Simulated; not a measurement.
```xyz
8
Lattice="3.4287 0.0000 0.0000 0.0000 3.4287 0.0000 0.0000 0.0000 25.6328" Properties=species:S:1:pos:R:3 pbc="T T T"
As    0.0000    0.0000    7.5140
Ta    0.0000    1.7144    9.4254
As    1.7144    0.0000   10.4169
Ta    0.0000    0.0000   12.3589
As    1.7144    1.7144   13.3055
Ta    1.7144    0.0000   15.2356
As    0.0000    1.7144   16.2289
Ta    1.7144    1.7144   18.0460
```

Theory: DFT PBEsol, scalar-relativistic, plane waves, PAW.

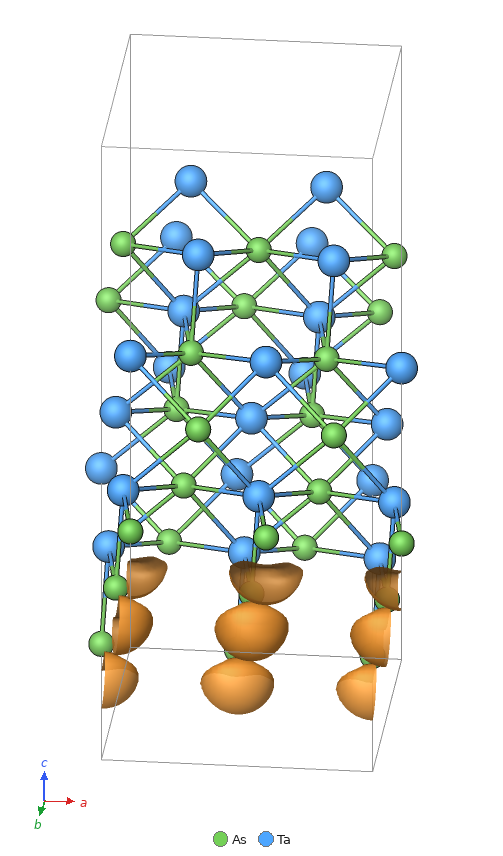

TaAs (slab). Isosurface of the ELF at 0.75 (orange), seen at an oblique angle. Core shells and regions of very low density are left out. Sticks mark near contacts.

**What do the ELF domains correspond to?**

The ELF exceeds this value in one lobe on As, pointing away from the bonds (lone pairs), counted in one cell of 8 atoms. Counts are for one cell; the picture repeats the cell along the surface.

Values along some short contacts:
Ta–As (2.50 Å): the ELF is about 0.45 at the midpoint. Ta–As (2.57 Å): the ELF is about 0.55 at the midpoint.

The PBEsol relaxation behind this (8 atoms in its input) took 6.6 min on one thread of Intel Xeon Platinum 8259CL (Skylake/Cascade Lake), with a peak memory of 0.95 GiB. The host was shared, and the program was a development build.
